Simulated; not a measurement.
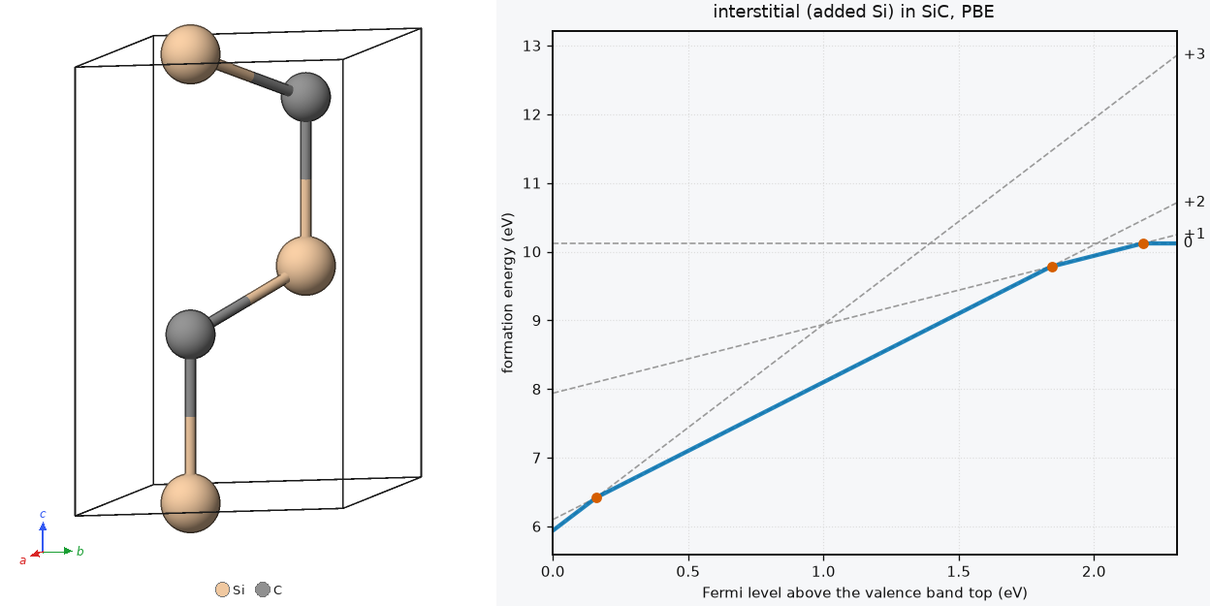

Calculation: charge states of a point defect in a periodic supercell, each relaxed, energies over the elements' standard states with the Fermi level at the host's valence band top, point-charge and potential alignment terms added, no band filling term, levels over that top; plane waves with PAW datasets; energies extrapolated to zero smearing. Level: PBE, allowed.

- host atoms in supercell: 36
- wave cutoff: 420 eV
- k mesh: 2×2×2
- occupations: Gaussian
- smearing width: 0.01 eV
- k shift: (0.5, 0.5, 0.5) (mesh steps)
- start displacement: 0.06 Å
- defect kind: interstitial
- removed element: none
- added element: Si
- defect place: (0, 0, 0.1667) (fraction of the host cell vector)
- host gap: 2.307 eV
- static dielectric xx yy zz: (10.21, 10.21, 11.38)

Cell as given: a = 3.092 Å, b = 3.092 Å, c = 5.074 Å, α = 90.00°, β = 90.00°, γ = 120.00°; 4 atoms.

Figure. Formation energy of each charge state against the Fermi level for interstitial (added Si) in SiC. The thick line follows the lowest charge state; the axis spans the host's computed gap. The cell is drawn beside the plot.

The stable charge changes at 0.16 eV (+3/+2), 1.84 eV (+2/+1) and 2.18 eV (+1/0) above the valence band top. The lowest state is +3 at the valence band top, +2 at mid-gap and 0 at the conduction band bottom, 2.31 eV higher. With the Fermi level at mid-gap the formation energy is 8.4 eV against the elements' standard states.

Caveats: a crossing between the sampled k points may be missed; charged cell in a neutralising background; coarse k mesh; fractional moment from partly filled bands; narrow smearing for a metal; potential alignment in doubt; random start near the defect, other minima possible; small supercell.

Wall times: PBE single point (36 atoms), 4.4 s on 4 threads of Arm Neoverse V1; PBE relaxation (4 runs, 37 atoms), 40 to 80 s each on 4 threads of Intel Xeon Platinum 8259CL (Skylake/Cascade Lake). Launch command: `dft run input.yaml --threads 4 --pin off --max-ram 10240MiB --backend cpu --events-out ev --progress --plain --runs-dir out`. The times give a sense of scale, and aren't a controlled comparison. The machines were shared, and the program was a development build.
